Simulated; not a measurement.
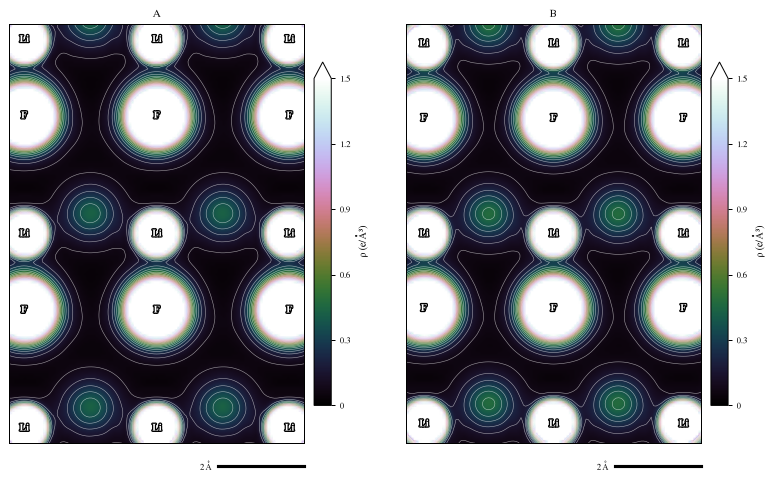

LiF. The valence charge density (pseudo) of two cells that differ in size, on the (010) plane of each (indices in the axes of the calculation cell), at one length scale and on one colour scale: A has 9.3 Å³ an atom and B 8.7.

Computed with DFT LDA, scalar-relativistic, plane waves, PAW.

Core electrons are frozen (PAW), and the valence fields are smoothed inside the atomic spheres.

**What does the compression do to the bonding and the properties?**

From the larger cell to the smaller, the shortest Li–F contact goes from 1.77 to 1.73 Å, and the density at its midpoint from 0.51 to 0.56 e/Å³; the pressure goes from 0.0 to 5 GPa; the Kohn–Sham gap goes from 7.8 eV to 8.2 eV.

Run times: of two timed runs behind this (LDA single point; inputs of 4 atoms), the shorter took 0.98 s of wall time and the longer 1 s, on one thread of AMD EPYC 9R45 (Zen 5). The hosts were shared with other jobs. The program was a development build.
